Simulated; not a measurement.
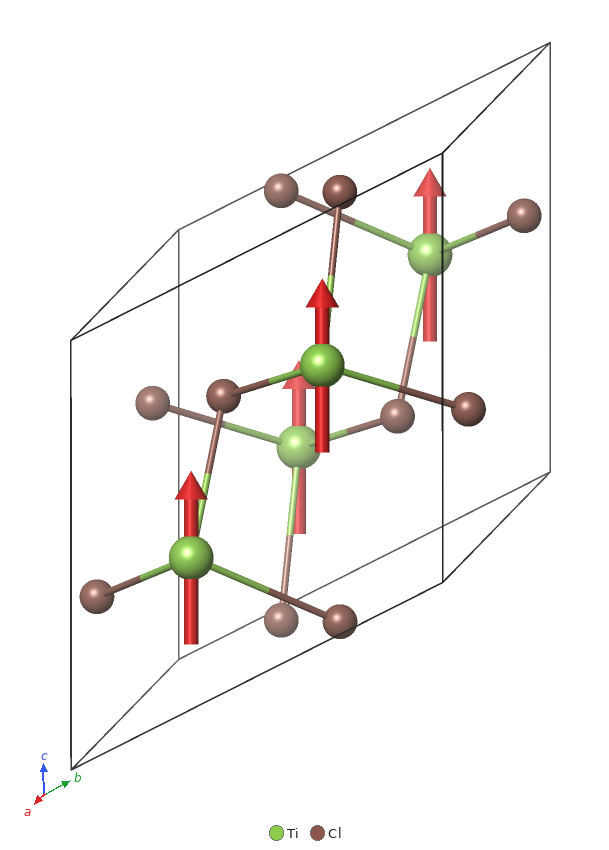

The figure gives a ball-and-stick picture of the atoms, viewed slightly off an axis. The cell (the run's own, in a reduced setting) is outlined; an atom on or near a face, edge or corner is repeated at each equivalent position. Arrows are the site magnetic moments above 0.25 μB (those induced on non-metal atoms are left out); longer means larger, and red and blue are up and down (without spin-orbit coupling the axis itself is arbitrary).

This is the state reached for TiCl$_{3}$. Results below were computed with DFT PBE+D3(BJ), scalar-relativistic, plane waves, PAW; the settings were plane-wave cutoff 420 eV, k-points about 0.17 Å⁻¹ apart, Gaussian smearing of 0.1 eV, collinear spins.

### Name the magnetic order and give the moments.

Ferromagnetic (within this cell). Site moments: 2 Ti +0.7 μB. The net spin moment of the whole cell is 2.0 μB, including what lies between the atoms and on sites without an arrow.

The structure comes from a structure based on an entry of the Materials Project. This is the structure after a relaxation with the program, DFT PBE+D3(BJ), scalar-relativistic, plane waves, PAW.

A run of the PBE+D3(BJ) cell relaxation behind this (8 atoms in its input) took 29 min (wall time) on 2 threads of Intel Xeon at 2.5 GHz (Skylake/Cascade Lake), with a peak memory of 1.5 GiB. The command was `dft run input.yaml --threads 2 --pin off --max-ram 5120MiB --backend cpu --events-out ev --progress --plain --runs-dir out`. The host was shared, and the program was a development build.
